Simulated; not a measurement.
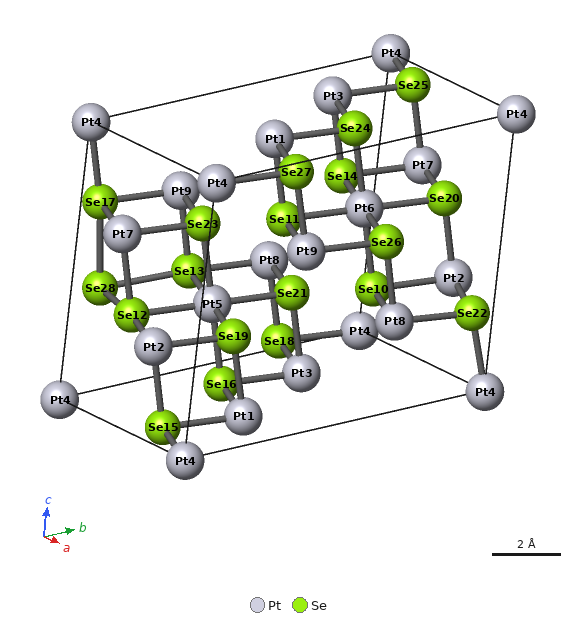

*The input geometry (ball-and-stick view of the cell of the calculation, seen slightly off an axis; atoms are numbered from 1 in the order of the input). An atom can appear more than once, as a periodic image.*

Near neighbours in the periodic cell (some may lie outside the picture): Pt has 6 Se at 2.48 to 2.59 Å; Se has 3 Pt at 2.52 to 2.55 Å; Se has 3 Pt at 2.48 to 2.59 Å and 1 Se at 2.29 to 2.77 Å; Se has 4 Se at 2.29 to 2.77 Å.

## Geometry relaxation of Pt₉Se₁₉ (charge −2) (part 1 of 3)

System: Pt₉Se₁₉ (defect cell, 28 atoms in the cell, total charge −2).
Method: DFT PBE, scalar-relativistic, plane waves, PAW, no spin polarisation.

The structure derives from a Materials Project entry. It belongs to a series of runs on one base structure; here: Se interstitial, charge -2, atoms relaxed at the host's cell. Figures and captions count atoms from 1; the log counts them from 0 in places.

What the program printed:
```
Engine: dft, aarch64-unknown-linux-gnu
Pseudopotentials: kind: paw
Pseudopotential: Pt, paw, valence charge 18, recommended cutoff 420 eV (normal), Pt.paw
Pseudopotential: Se, paw, valence charge 16, recommended cutoff 420 eV (normal), Se.paw
Functional definition: PBE
  parameter kappa = 0.804
  parameter beta = 0.06672455060314922
  exchange = pbe_x(kappa = kappa, mu = beta*pi^2/3)
  correlation = pbe_c(beta = beta)
Crystal: 28 atoms, lattice volume = 713.180 Å³
Basis set: ecut = 420 eV, 14013 PW (Γ), exchange–correlation on 128×128×128 points (8 copies of the dense FFT grid, shifted against one another)
Bands: 281, of which v1, the nominal top of the filled ones, is band 234 counted from 1 (233 counted from 0)
Symmetry: 1 space group operations
Space group: P1 (ITA 1), of the structure as read, at distance tolerance 8.9e-5 Å
k-points: 4 of 8 (time reversal used)
Non-local potential: Pt, projectors of the file, l = 0: 3, l = 1: 2, l = 2: 2, l = 3: 1
Non-local potential: Se, projectors of the file, l = 0: 2, l = 1: 2, l = 2: 3, l = 3: 1
PAW form: soft (Blöchl's): semilocal exchange-correlation on the pseudo side does not see the compensation charge
PAW one-centre angular grid: Pt, 590 points (default); XC on 64 Gauss nodes
PAW one-centre angular grid: Se, 590 points (default); XC on 64 Gauss nodes
Initial density: superposition of atomic densities (neutral atoms scaled as one to the charged cell's electrons: chi_scale 0, normalization atom), corrected by the library's trained network
Initial wavefunctions: pseudopotential atomic-orbital guess
Functional: x = pbe(κ = 0.804, μ = 0.2195149727645171), c = pbe(β = 0.06672455060314922)
SCF iter   1: F=—  HF=-216610.526823 eV  |F-HF|=—  |Δ(HF+E_count)|=         —  Δρ=1.86e-2  dr2=4.62e0  ethr=1.77e-3  ⟨swp⟩=5.8  Hψ=3950  notcnv=0  defer=12
preconditioner: auto → Resta (q_TF=auto, 2.543 Å⁻¹)  ε∞=5.3  [insulator: Δε(μ)=0.110 eV  Ē_g=9.617 eV  σ=0.010 eV  W_gap=1.00  n_scr=196 (ndim 8)  ℏωp=20.0 eV  f_vac=0.218  D(μ)=0.00/eV (n_scr^D=0)  ε∞_Penn≈5.3]
SCF iter   2: F=—  HF=-216609.648090 eV  |F-HF|=—  |Δ(HF+E_count)|=   8.79e-1  Δρ=8.14e-3  dr2=7.19e-1  ethr=9.88e-4  ⟨swp⟩=2.0  Hψ=1511  notcnv=0  defer=152
SCF iter   3: F=—  HF=-216609.523689 eV  |F-HF|=—  |Δ(HF+E_count)|=   1.24e-1  Δρ=4.61e-3  dr2=2.78e-1  ethr=1.54e-4  ⟨swp⟩=2.8  Hψ=1328  notcnv=0  defer=152
SCF iter   4: F=—  HF=-216609.502662 eV  |F-HF|=—  |Δ(HF+E_count)|=   2.10e-2  Δρ=5.56e-3  dr2=6.06e-1  ethr=5.94e-5  ⟨swp⟩=3.0  Hψ=1357  notcnv=0  defer=152
SCF iter   5: F=—  HF=-216609.442855 eV  |F-HF|=—  |Δ(HF+E_count)|=   5.98e-2  Δρ=1.07e-3  dr2=2.00e-2  ethr=5.94e-5  ⟨swp⟩=2.8  Hψ=1304  notcnv=0  defer=152
SCF iter   6: F=—  HF=-216609.440957 eV  |F-HF|=—  |Δ(HF+E_count)|=   1.90e-3  Δρ=4.52e-4  dr2=3.64e-3  ethr=4.28e-6  ⟨swp⟩=2.0  Hψ=1338  notcnv=0  defer=152
SCF iter   7: F=—  HF=-216609.443087 eV  |F-HF|=—  |Δ(HF+E_count)|=   2.13e-3  Δρ=2.97e-4  dr2=1.43e-3  ethr=7.78e-7  ⟨swp⟩=2.8  Hψ=1335  notcnv=0  defer=152
SCF iter   8: F=—  HF=-216609.443518 eV  |F-HF|=—  |Δ(HF+E_count)|=   4.31e-4  Δρ=1.36e-4  dr2=2.40e-4  ethr=3.05e-7  ⟨swp⟩=2.0  Hψ=1283  notcnv=0  defer=152
SCF iter   9: F=—  HF=-216609.443699 eV  |F-HF|=—  |Δ(HF+E_count)|=   1.80e-4  Δρ=8.19e-5  dr2=1.13e-4  ethr=5.13e-8  ⟨swp⟩=2.0  Hψ=1744  notcnv=0  defer=152
SCF iter  10: F=—  HF=-216609.443724 eV  |F-HF|=—  |Δ(HF+E_count)|=   2.53e-5  Δρ=4.38e-5  dr2=3.08e-5  ethr=2.41e-8  ⟨swp⟩=2.0  Hψ=1360  notcnv=0  defer=152
SCF iter  11: F=-216609.443734 eV  HF=-216609.443730 eV  |F-HF|=3.76e-6  |Δ(HF+E_count)|=   6.10e-6  Δρ=1.21e-5  dr2=1.42e-6  ethr=3.34e-9  ⟨swp⟩=16.2  Hψ=10950  notcnv=0
SCF 1 converged in 11 iterations: F = -216609.443734 eV  dr2 = 1.42e-6
  greatest PAW one-centre occupation: 1.000 electrons in one spin orbital (limit 2), on the Pt atom at site 3 (counted from 0), in its partial waves of l = 0
relax step   1: F+E_penalty+E_count = -216609.44373368 eV  Δ(F+E_penalty+E_count) = +0.000e0 eV  max|allowed force component| = 1.818e-1 eV/Å  Δτ_max = 0.0000 Å  (11 SCF iters, dr2 threshold 1.56e-5 eV, accepted)
Initial density: handed on by an earlier stage of this run
Initial wavefunctions: those handed on with the density
iter 1 solved again at ethr=2.93e-5 eV; its pass at ethr=3.10e-3 eV (dr2=1.37e-1 eV) is discarded
SCF iter   1: F=—  HF=-216609.463852 eV  |F-HF|=—  |Δ(HF+E_count)|=         —  Δρ=5.32e-3  dr2=1.38e-1  ethr=2.93e-5  ⟨swp⟩=1.2  Hψ=3023  notcnv=0  defer=152
preconditioner: auto → Resta (q_TF=auto, 2.543 Å⁻¹)  ε∞=5.2  [insulator: Δε(μ)=0.108 eV  Ē_g=9.699 eV  σ=0.010 eV  W_gap=1.00  n_scr=196 (ndim 8)  ℏωp=20.0 eV  f_vac=0.207  D(μ)=0.00/eV (n_scr^D=0)  ε∞_Penn≈5.2]
SCF iter   2: F=—  HF=-216609.448045 eV  |F-HF|=—  |Δ(HF+E_count)|=   1.58e-2  Δρ=2.99e-3  dr2=5.57e-2  ethr=2.93e-5  ⟨swp⟩=3.8  Hψ=1320  notcnv=0  defer=152
SCF iter   3: F=—  HF=-216609.444419 eV  |F-HF|=—  |Δ(HF+E_count)|=   3.63e-3  Δρ=1.87e-3  dr2=3.59e-2  ethr=1.19e-5  ⟨swp⟩=3.0  Hψ=1357  notcnv=0  defer=152
SCF iter   4: F=—  HF=-216609.441593 eV  |F-HF|=—  |Δ(HF+E_count)|=   2.83e-3  Δρ=4.44e-4  dr2=1.67e-3  ethr=7.67e-6  ⟨swp⟩=3.0  Hψ=1296  notcnv=0  defer=152
SCF iter   5: F=—  HF=-216609.443010 eV  |F-HF|=—  |Δ(HF+E_count)|=   1.42e-3  Δρ=1.98e-4  dr2=2.68e-4  ethr=3.57e-7  ⟨swp⟩=2.0  Hψ=1270  notcnv=0  defer=152
SCF iter   6: F=—  HF=-216609.443060 eV  |F-HF|=—  |Δ(HF+E_count)|=   5.01e-5  Δρ=9.92e-5  dr2=1.22e-4  ethr=5.73e-8  ⟨swp⟩=2.0  Hψ=1306  notcnv=0  defer=152
SCF iter   7: F=—  HF=-216609.443055 eV  |F-HF|=—  |Δ(HF+E_count)|=   5.23e-6  Δρ=3.05e-5  dr2=1.06e-5  ethr=2.61e-8  ⟨swp⟩=2.0  Hψ=1294  notcnv=0  defer=152
SCF iter   8: F=—  HF=-216609.443058 eV  |F-HF|=—  |Δ(HF+E_count)|=   3.32e-6  Δρ=1.66e-5  dr2=3.42e-6  ethr=2.26e-9  ⟨swp⟩=2.0  Hψ=1307  notcnv=0  defer=152
SCF iter   9: F=-216609.443059 eV  HF=-216609.443060 eV  |F-HF|=8.76e-7  |Δ(HF+E_count)|=   1.62e-6  Δρ=1.06e-5  dr2=1.66e-6  ethr=4.41e-10  ⟨swp⟩=15.0  Hψ=9586  notcnv=0
SCF 2 converged in 9 iterations: F = -216609.443059 eV  dr2 = 1.66e-6
  greatest PAW one-centre occupation: 1.000 electrons in one spin orbital (limit 2), on the Pt atom at site 7 (counted from 0), in its partial waves of l = 0
relax step   2: F+E_penalty+E_count = -216609.44305914 eV  Δ(F+E_penalty+E_count) = +6.745e-4 eV  max|allowed force component| = 2.157e-1 eV/Å  Δτ_max = 0.0640 Å  (9 SCF iters, dr2 threshold 2.07e-6 eV, rejected (line search))
SCF iter   1: F=—  HF=-216609.473411 eV  |F-HF|=—  |Δ(HF+E_count)|=         —  Δρ=3.54e-3  dr2=4.16e-2  ethr=1.14e-4  ⟨swp⟩=3.2  Hψ=1849  notcnv=0  defer=152
preconditioner: auto → Resta (q_TF=auto, 2.543 Å⁻¹)  ε∞=5.2  [insulator: Δε(μ)=0.106 eV  Ē_g=9.722 eV  σ=0.010 eV  W_gap=1.00  n_scr=196 (ndim 8)  ℏωp=20.0 eV  f_vac=0.209  D(μ)=0.00/eV (n_scr^D=0)  ε∞_Penn≈5.2]
SCF iter   2: F=—  HF=-216609.467241 eV  |F-HF|=—  |Δ(HF+E_count)|=   6.17e-3  Δρ=1.86e-3  dr2=1.17e-2  ethr=8.88e-6  ⟨swp⟩=2.0  Hψ=1332  notcnv=0  defer=152
SCF iter   3: F=—  HF=-216609.466574 eV  |F-HF|=—  |Δ(HF+E_count)|=   6.67e-4  Δρ=1.03e-3  dr2=1.18e-2  ethr=2.50e-6  ⟨swp⟩=2.8  Hψ=1342  notcnv=0  defer=152
SCF iter   4: F=—  HF=-216609.465813 eV  |F-HF|=—  |Δ(HF+E_count)|=   7.61e-4  Δρ=3.42e-4  dr2=1.47e-3  ethr=2.50e-6  ⟨swp⟩=2.8  Hψ=1299  notcnv=0  defer=152
SCF iter   5: F=—  HF=-216609.465720 eV  |F-HF|=—  |Δ(HF+E_count)|=   9.26e-5  Δρ=1.20e-4  dr2=9.65e-5  ethr=3.14e-7  ⟨swp⟩=2.0  Hψ=1263  notcnv=0  defer=152
SCF iter   6: F=—  HF=-216609.467130 eV  |F-HF|=—  |Δ(HF+E_count)|=   1.41e-3  Δρ=6.47e-5  dr2=5.49e-5  ethr=2.06e-8  ⟨swp⟩=2.0  Hψ=1530  notcnv=0  defer=152
SCF iter   7: F=—  HF=-216609.467126 eV  |F-HF|=—  |Δ(HF+E_count)|=   3.33e-6  Δρ=1.76e-5  dr2=3.01e-6  ethr=1.17e-8  ⟨swp⟩=2.0  Hψ=1308  notcnv=0  defer=152
SCF iter   8: F=—  HF=-216609.467128 eV  |F-HF|=—  |Δ(HF+E_count)|=   1.22e-6  Δρ=9.23e-6  dr2=9.99e-7  ethr=6.43e-10  ⟨swp⟩=2.0  Hψ=1308  notcnv=0  defer=152
SCF iter   9: F=—  HF=-216609.467128 eV  |F-HF|=—  |Δ(HF+E_count)|=   5.56e-7  Δρ=6.40e-6  dr2=6.44e-7  ethr=2.13e-10  ⟨swp⟩=2.0  Hψ=1836  notcnv=0  defer=152
SCF iter  10: F=—  HF=-216609.467128 eV  |F-HF|=—  |Δ(HF+E_count)|=   4.32e-8  Δρ=2.64e-6  dr2=1.01e-7  ethr=1.38e-10  ⟨swp⟩=2.0  Hψ=1292  notcnv=0  defer=152
SCF iter  11: F=-216609.467128 eV  HF=-216609.467128 eV  |F-HF|=9.60e-9  |Δ(HF+E_count)|=   1.65e-8  Δρ=9.54e-7  dr2=9.48e-9  ethr=2.14e-11  ⟨swp⟩=14.0  Hψ=7325  notcnv=0
SCF 3 converged in 11 iterations: F = -216609.467128 eV  dr2 = 9.48e-9
relax step   3: F+E_penalty+E_count = -216609.46712825 eV  Δ(F+E_penalty+E_count) = -2.339e-2 eV  max|allowed force component| = 5.483e-2 eV/Å  Δτ_max = 0.0314 Å  (11 SCF iters, accepted)
SCF iter   1: F=—  HF=-216609.473033 eV  |F-HF|=—  |Δ(HF+E_count)|=         —  Δρ=2.36e-3  dr2=1.75e-2  ethr=4.08e-5  ⟨swp⟩=3.0  Hψ=1799  notcnv=0  defer=152
preconditioner: auto → Resta (q_TF=auto, 2.543 Å⁻¹)  ε∞=5.2  [insulator: Δε(μ)=0.111 eV  Ē_g=9.717 eV  σ=0.010 eV  W_gap=1.00  n_scr=196 (ndim 8)  ℏωp=20.0 eV  f_vac=0.209  D(μ)=0.00/eV (n_scr^D=0)  ε∞_Penn≈5.2]
SCF iter   2: F=—  HF=-216609.471257 eV  |F-HF|=—  |Δ(HF+E_count)|=   1.78e-3  Δρ=1.30e-3  dr2=8.61e-3  ethr=3.73e-6  ⟨swp⟩=2.0  Hψ=1332  notcnv=0  defer=152
SCF iter   3: F=—  HF=-216609.471155 eV  |F-HF|=—  |Δ(HF+E_count)|=   1.02e-4  Δρ=8.73e-4  dr2=9.69e-3  ethr=1.84e-6  ⟨swp⟩=2.8  Hψ=1329  notcnv=0  defer=152
SCF iter   4: F=—  HF=-216609.470441 eV  |F-HF|=—  |Δ(HF+E_count)|=   7.14e-4  Δρ=1.27e-4  dr2=9.07e-5  ethr=1.84e-6  ⟨swp⟩=2.0  Hψ=1241  notcnv=0  defer=152
SCF iter   5: F=—  HF=-216609.471857 eV  |F-HF|=—  |Δ(HF+E_count)|=   1.42e-3  Δρ=6.55e-5  dr2=4.90e-5  ethr=1.94e-8  ⟨swp⟩=2.2  Hψ=1501  notcnv=0  defer=152
SCF iter   6: F=—  HF=-216609.471858 eV  |F-HF|=—  |Δ(HF+E_count)|=   2.74e-7  Δρ=2.95e-5  dr2=1.27e-5  ethr=1.05e-8  ⟨swp⟩=2.0  Hψ=1836  notcnv=0  defer=152
SCF iter   7: F=—  HF=-216609.471857 eV  |F-HF|=—  |Δ(HF+E_count)|=   3.52e-7  Δρ=9.95e-6  dr2=9.30e-7  ethr=2.72e-9  ⟨swp⟩=2.0  Hψ=1263  notcnv=0  defer=152
SCF iter   8: F=—  HF=-216609.471858 eV  |F-HF|=—  |Δ(HF+E_count)|=   7.01e-7  Δρ=5.76e-6  dr2=4.30e-7  ethr=1.99e-10  ⟨swp⟩=2.0  Hψ=1321  notcnv=0  defer=152
SCF iter   9: F=—  HF=-216609.471858 eV  |F-HF|=—  |Δ(HF+E_count)|=   1.23e-7  Δρ=2.74e-6  dr2=1.11e-7  ethr=9.18e-11  ⟨swp⟩=2.0  Hψ=1308  notcnv=0  defer=152
SCF iter  10: F=-216609.471858 eV  HF=-216609.471858 eV  |F-HF|=6.40e-9  |Δ(HF+E_count)|=   1.97e-8  Δρ=9.44e-7  dr2=1.05e-8  ethr=2.14e-11  ⟨swp⟩=13.5  Hψ=7277  notcnv=0
SCF 4 converged in 10 iterations: F = -216609.471858 eV  dr2 = 1.05e-8
relax step   4: F+E_penalty+E_count = -216609.47185809 eV  Δ(F+E_penalty+E_count) = -4.730e-3 eV  max|allowed force component| = 5.425e-2 eV/Å  Δτ_max = 0.0282 Å  (10 SCF iters, accepted)
SCF iter   1: F=—  HF=-216609.471872 eV  |F-HF|=—  |Δ(HF+E_count)|=         —  Δρ=9.83e-4  dr2=4.44e-3  ethr=7.18e-6  ⟨swp⟩=3.0  Hψ=1812  notcnv=0  defer=152
preconditioner: auto → Resta (q_TF=auto, 2.543 Å⁻¹)  ε∞=5.2  [insulator: Δε(μ)=0.122 eV  Ē_g=9.713 eV  σ=0.010 eV  W_gap=1.00  n_scr=196 (ndim 8)  ℏωp=20.0 eV  f_vac=0.209  D(μ)=0.00/eV (n_scr^D=0)  ε∞_Penn≈5.2]
SCF iter   2: F=—  HF=-216609.471361 eV  |F-HF|=—  |Δ(HF+E_count)|=   5.12e-4  Δρ=5.43e-4  dr2=1.75e-3  ethr=9.48e-7  ⟨swp⟩=2.0  Hψ=1341  notcnv=0  defer=152
SCF iter   3: F=—  HF=-216609.471293 eV  |F-HF|=—  |Δ(HF+E_count)|=   6.80e-5  Δρ=3.50e-4  dr2=1.30e-3  ethr=3.74e-7  ⟨swp⟩=2.0  Hψ=1290  notcnv=0  defer=152
SCF iter   4: F=—  HF=-216609.471183 eV  |F-HF|=—  |Δ(HF+E_count)|=   1.09e-4  Δρ=8.67e-5  dr2=4.75e-5  ethr=2.78e-7  ⟨swp⟩=2.0  Hψ=1212  notcnv=0  defer=152
SCF iter   5: F=—  HF=-216609.472587 eV  |F-HF|=—  |Δ(HF+E_count)|=   1.40e-3  Δρ=3.38e-5  dr2=8.68e-6  ethr=1.01e-8  ⟨swp⟩=2.0  Hψ=1404  notcnv=0  defer=152
SCF iter   6: F=—  HF=-216609.472589 eV  |F-HF|=—  |Δ(HF+E_count)|=   1.71e-6  Δρ=1.73e-5  dr2=4.47e-6  ethr=1.85e-9  ⟨swp⟩=2.0  Hψ=1404  notcnv=0  defer=152
SCF iter   7: F=—  HF=-216609.472589 eV  |F-HF|=—  |Δ(HF+E_count)|=   2.91e-8  Δρ=6.81e-6  dr2=5.41e-7  ethr=9.54e-10  ⟨swp⟩=2.0  Hψ=1312  notcnv=0  defer=152
SCF iter   8: F=-216609.472589 eV  HF=-216609.472589 eV  |F-HF|=5.44e-8  |Δ(HF+E_count)|=   1.69e-7  Δρ=2.96e-6  dr2=9.37e-8  ethr=2.14e-11  ⟨swp⟩=12.0  Hψ=7713  notcnv=0
SCF 5 converged in 8 iterations: F = -216609.472589 eV  dr2 = 9.37e-8
relax step   5: F+E_penalty+E_count = -216609.47258878 eV  Δ(F+E_penalty+E_count) = -7.307e-4 eV  max|allowed force component| = 3.395e-2 eV/Å  Δτ_max = 0.0136 Å  (8 SCF iters, accepted)
SCF iter   1: F=—  HF=-216609.471342 eV  |F-HF|=—  |Δ(HF+E_count)|=         —  Δρ=2.54e-4  dr2=3.19e-4  ethr=7.38e-7  ⟨swp⟩=2.0  Hψ=1776  notcnv=0  defer=152
preconditioner: auto → Resta (q_TF=auto, 2.543 Å⁻¹)  ε∞=5.2  [insulator: Δε(μ)=0.120 eV  Ē_g=9.713 eV  σ=0.010 eV  W_gap=1.00  n_scr=196 (ndim 8)  ℏωp=20.0 eV  f_vac=0.208  D(μ)=0.00/eV (n_scr^D=0)  ε∞_Penn≈5.2]
SCF iter   2: F=—  HF=-216609.471279 eV  |F-HF|=—  |Δ(HF+E_count)|=   6.26e-5  Δρ=1.51e-4  dr2=1.66e-4  ethr=6.82e-8  ⟨swp⟩=1.0  Hψ=1296  notcnv=0  defer=152
SCF iter   3: F=—  HF=-216609.471267 eV  |F-HF|=—  |Δ(HF+E_count)|=   1.19e-5  Δρ=9.40e-5  dr2=8.37e-5  ethr=3.54e-8  ⟨swp⟩=2.0  Hψ=1281  notcnv=0  defer=152
SCF iter   4: F=—  HF=-216609.472694 eV  |F-HF|=—  |Δ(HF+E_count)|=   1.43e-3  Δρ=1.76e-5  dr2=1.60e-6  ethr=1.79e-8  ⟨swp⟩=2.0  Hψ=1242  notcnv=0  defer=152
SCF iter   5: F=—  HF=-216609.472694 eV  |F-HF|=—  |Δ(HF+E_count)|=   3.02e-7  Δρ=7.84e-6  dr2=5.57e-7  ethr=3.42e-10  ⟨swp⟩=2.0  Hψ=1404  notcnv=0  defer=152
SCF iter   6: F=—  HF=-216609.472694 eV  |F-HF|=—  |Δ(HF+E_count)|=   6.17e-8  Δρ=4.03e-6  dr2=2.30e-7  ethr=1.19e-10  ⟨swp⟩=2.0  Hψ=1384  notcnv=0  defer=152
SCF iter   7: F=-216609.472694 eV  HF=-216609.472694 eV  |F-HF|=1.05e-9  |Δ(HF+E_count)|=   5.09e-9  Δρ=1.45e-6  dr2=2.36e-8  ethr=2.14e-11  ⟨swp⟩=11.0  Hψ=8089  notcnv=0
SCF 6 converged in 7 iterations: F = -216609.472694 eV  dr2 = 2.36e-8
relax step   6: F+E_penalty+E_count = -216609.47269437 eV  Δ(F+E_penalty+E_count) = -1.056e-4 eV  max|allowed force component| = 5.036e-3 eV/Å  Δτ_max = 0.0036 Å  (7 SCF iters, accepted)
```

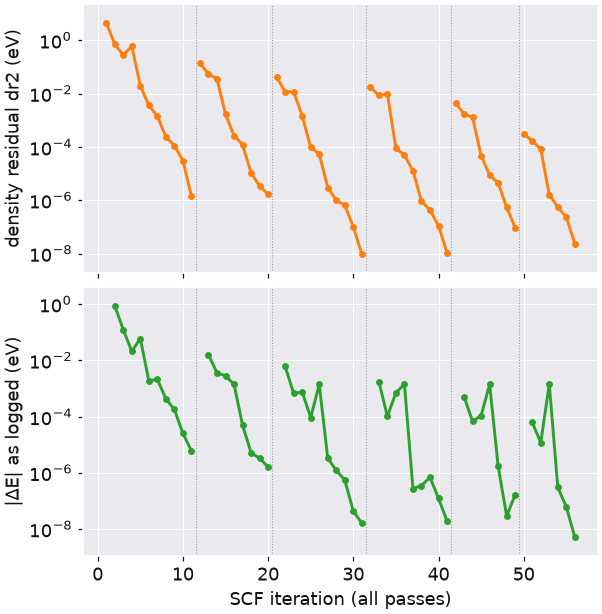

*Convergence of the self-consistent field: density residual dr2 and size of the energy change against the SCF iteration. The dotted lines part the SCF passes of the relaxation: geometry steps, rejected trials and re-solves on a re-selected basis.*

The 6 passes take 7 to 11 iterations each, 56 in all.

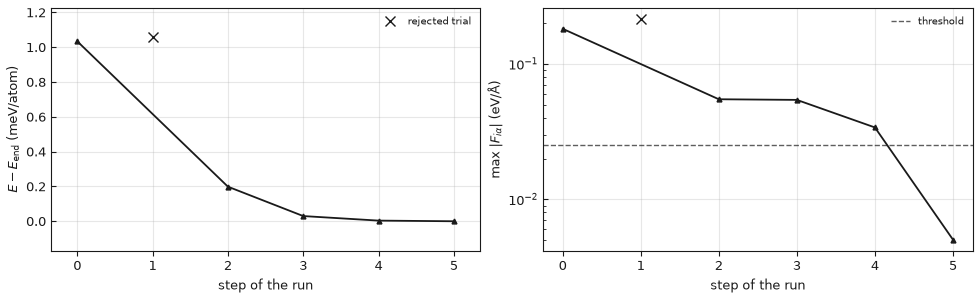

*Progress of the relaxation, step by step (the first geometry is step 0 here and step 1 in the log).*

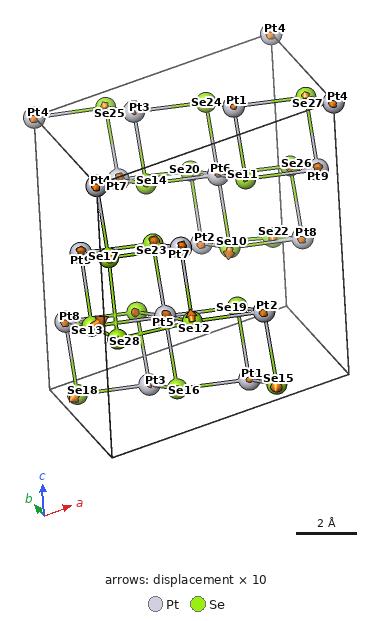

*The starting structure with the displacements as orange arrows, magnified 10 times (ball-and-stick view of the cell of the calculation, seen slightly off an axis).*

After 5 geometry steps the energy has fallen by 1.0 meV per atom. The largest force component goes from 0.18 to 0.005 eV/Å. The line search rejected the trial step at point 1 (counted from 0) and went back. The atom that moves furthest is Se13 (0.068 Å). Largest moves by element: Se 0.068 Å, Pt 0.033 Å. The cell doesn't change. Among the contacts that change: Pt5–Se13 2.592 → 2.547 Å, Pt1–Se15 2.544 → 2.572 Å, Pt7–Se12 2.570 → 2.547 Å, Se22–Se28 2.291 → 2.312 Å. Among the angles that change: Pt8–Se13–Se28 174.2° → 171.1°, Se13–Pt8–Se22 175.8° → 178.0°. (Atoms are counted from 1 in the order of the input.)

```
SCF converged after 7 iterations
Free energy (F): -216609.472694 eV
Harris-Foulkes:  -216609.472694 eV  (|F-HF|=1.05e-9)
Internal energy: -216609.472694 eV  (E = F + TS)
E sigma→0 (E₀):  -216609.472694 eV
Fermi energy:    10.002172 eV
--- Per-component energies (eV) ---
  E_band       = -10558.220196
  E_kinetic    = 8008.569467
  E_local      = -83213.795377  (includes V_loc(G=0)·N_el)
  E_nonlocal   = -9506.128651
  E_hartree    = 38611.540771
  E_xc         = -4351.697312
  E_vxc        = -4611.018457  (∫ρ·V_xc dr)
  E_paw        = -121412.352714  (= ΣΔE_a)
  E_vpaw       = 1541.084990  (= ΣTr[D̂ρ^β])
  E_aug_tail   = -0.009620  (compensation charges beyond the density's cutoff)
  E_ewald      = -44745.599259
  E_smearing   = -0.000000  (= −TS)
  E_closure    = -0.000000  (closes the sum)
  E_deformation_potential = -28.711754  (in the stress; not in F)
  Σ components = -216609.472694   (vs F -216609.472694, Δ=0.00e0)
```

The PBE relaxation behind this (28 atoms in its input) needed 4.2 min of wall time on 4 threads of Arm Neoverse V2, with a peak memory of 3.7 GiB. Command: `dft run input.yaml --threads 4 --pin off --max-ram 10240MiB --backend cpu --events-out ev --progress --plain --runs-dir out`. The machine was shared with other jobs. The program was a development build.
